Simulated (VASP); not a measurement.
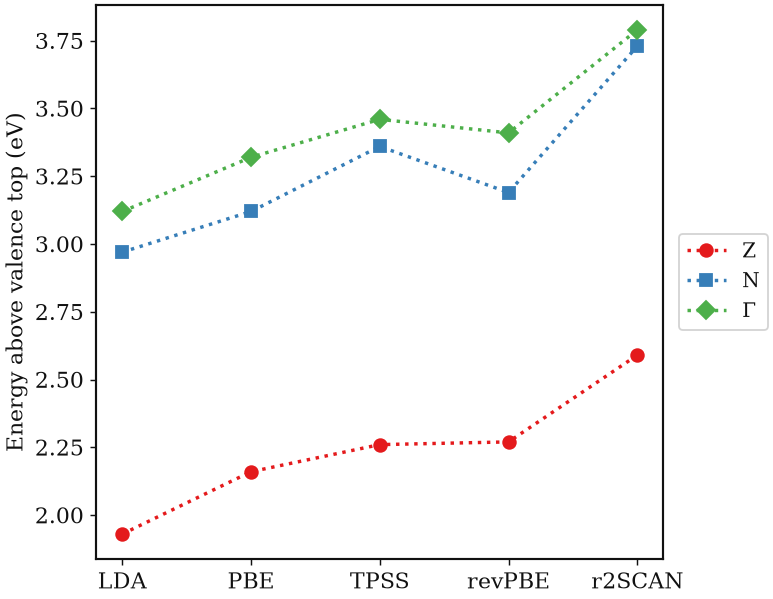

Lowest conduction level at each named k point, counted from the valence-band top at Z, by several methods on one cell of BaO2, space group I4/mmm (No. 139), 3 atoms in the primitive cell; a = 3.802 Å, c = 6.779 Å (tetragonal axes). All runs are without spin-orbit coupling and carry no moments. In reduced coordinates of the cell that was run, Z is (0.5, 0.5, −0.5) and N is (0, 0.5, 0).

### How do the methods rank at Z?

From low to high: LDA 1.93, PBE 2.16, TPSS 2.26, revPBE 2.27, r2SCAN 2.59 eV. Too close to rank are TPSS against revPBE.

### Do the methods agree on which of these conduction levels is lowest?

Yes: all put it at Z.

| method | program | Z (eV) | N (eV) | Γ (eV) |
| --- | --- | --- | --- | --- |
| LDA | VASP | 1.93 | 2.97 | 3.12 |
| PBE | VASP | 2.16 | 3.12 | 3.32 |
| TPSS | VASP | 2.26 | 3.36 | 3.46 |
| revPBE | VASP | 2.27 | 3.19 | 3.41 |
| r2SCAN | VASP | 2.59 | 3.73 | 3.79 |

Settings. LDA: VASP PAW LDA potentials, release 64 (Ba_sv, O), 10×10×10 k mesh, 520 eV cutoff, Fermi-Dirac smearing of 0.05 eV (VASP). PBE: VASP PAW PBE potentials, release 64 (Ba_sv, O), 10×10×10 k mesh, 520 eV cutoff, Fermi-Dirac smearing of 0.05 eV (VASP 6.6.1). TPSS: VASP PAW PBE potentials, release 64 (Ba_sv, O), 10×10×10 k mesh, 520 eV cutoff, Fermi-Dirac smearing of 0.05 eV (VASP 6.6.1). revPBE: VASP PAW PBE potentials, release 64 (Ba_sv, O), 10×10×10 k mesh, 520 eV cutoff, Fermi-Dirac smearing of 0.05 eV (VASP 6.6.1). r2SCAN: VASP PAW PBE potentials, release 64 (Ba_sv, O), 10×10×10 k mesh, 520 eV cutoff, Fermi-Dirac smearing of 0.05 eV (VASP 6.6.1).

These are five of the 15 methods that were run on this cell. Spin-orbit coupling is left out, which matters for Ba. LDA, GGA and most meta-GGA functionals understate gaps. TPSS, revPBE and r2SCAN: the PAW data sets were made with another functional.

Wall times with 3 atoms in the input: LDA band structure, 2.3 min; PBE band structure, 2.5 min; revPBE band structure, 2.8 min; TPSS band structure, 4.3 min; r2SCAN band structure, 7.6 min. They ran on one MPI rank of various AMD EPYC and Intel Xeon processors. Launch command: `mpirun -np 1 vasp_std > vasp.out`. This isn't a like-for-like benchmark. The hosts were shared with other jobs, which can slow a run.
